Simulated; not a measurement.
System: ZnAu.

Input

```
crystal:
  lattice:
    - [3.147, 0.0, 0.0]
    - [0.0, 3.147, 0.0]
    - [0.0, 0.0, 3.147]
  atoms:
    - { symbol: Zn, position: [0.5, 0.5, 0.5] }
    - { symbol: Au, position: [-0.0476644423, 0.0, -0.0476644423] }
basis:
  ecutwfc: 420
kpoints:
  mp_grid: { grid: [16, 16, 16] }
hamiltonian:
  xc: pbe
scf:
  occupations: { method: gaussian, width: 0.15 }
output:
  forces: true
  stress: true
  eigenvalues: true
  write_density: true
  write_potential: true
  elf: true
  volumetric_format: npy
```

Run with:

```sh
dft run input.yaml --threads 1 --pin off --max-ram 2560MiB --backend cpu --events-out ev --progress --plain --runs-dir out
```

Below, planes, directions and counts refer to the conventional cell (a = 3.15 Å, b = 4.45 Å, c = 4.45 Å, α = 90.00°, β = 90.00°, γ = 90.00°).

Space group Amm2; changed on purpose from its base cell (atom 2 (Au) moved by (-0.150, -0.150) A along x and z); not relaxed (largest force 0.9 eV/Å); computed pressure about 7 GPa in this cell; computed without spin polarisation.

The calculation used DFT PBE, scalar-relativistic, plane waves, PAW.

Q: Predict the valence pseudo-density and electron localisation function between the atoms.

A: Zn–Au (2.56 Å): ρ at the midpoint is about 0.4 e/Å³; the ELF is about 0.30 at the midpoint; no shared electron pair shows on this line.
Zn–Au (2.73 Å): ρ at the midpoint is about 0.29 e/Å³; the ELF is about 0.25 at the midpoint; no shared electron pair shows on this line.

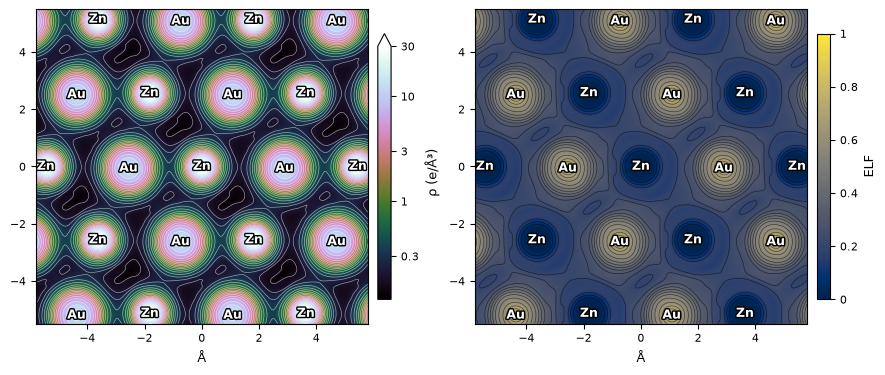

Computed valence pseudo-density and electron localisation function on the (111) plane of the conventional cell, in this order. 

Core electrons are frozen (PAW), and the valence fields are smoothed inside the atomic spheres.

The PBE single point behind this (2 atoms in its input) took 45 s of wall time on one thread of Arm Neoverse V2, with a peak memory of 0.64 GiB. The host was shared with other jobs. The program was a development build.
